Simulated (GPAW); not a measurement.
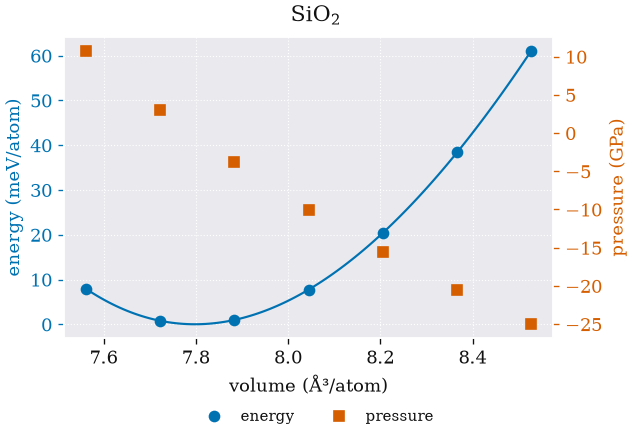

The picture above shows the energy and pressure against volume for SiO₂, space group P4_2/mnm (No. 136).

Cell as given: a = 4.233 Å, b = 4.233 Å, c = 2.693 Å, α = 90.00°, β = 90.00°, γ = 90.00°; 6 atoms.

How it was computed, with GPAW 26.7.0: PAW DFT in plane waves, on a grid or in atomic orbitals, no spin polarisation; energies at scaled volumes of the given cell, shape and fractions fixed, counted from the fit's minimum, third-order Birch-Murnaghan fit. Level: LDA.

| setting | value |
| --- | --- |
| k mesh | 5×5×8 |
| occupations | Fermi–Dirac |
| smearing width | 0.05 eV |
| potentials | GPAW PAW data sets (gpaw data 1.2.1) |
| wave cutoff | 800 eV |
| program settings | basis pw |

Tabulate the plotted points.

```tsv
volume (Å³/atom)	energy (meV/atom)	pressure (GPa)
7.5618	7.89	10.76
7.7227	0.77	3.08
7.8836	0.98	-3.83
8.0444	7.74	-10.02
8.2053	20.41	-15.58
8.3662	38.37	-20.56
8.5271	61.07	-25.02
```

Keep in mind: the atomic fractions, and in a volume scan the shape, are frozen while scaling, which makes layered, chain and framework solids too stiff.

The LDA equation of state behind this (6 atoms in its input) took 6.5 min (wall time) on one thread of Arm Neoverse V2. The host was shared with other jobs.
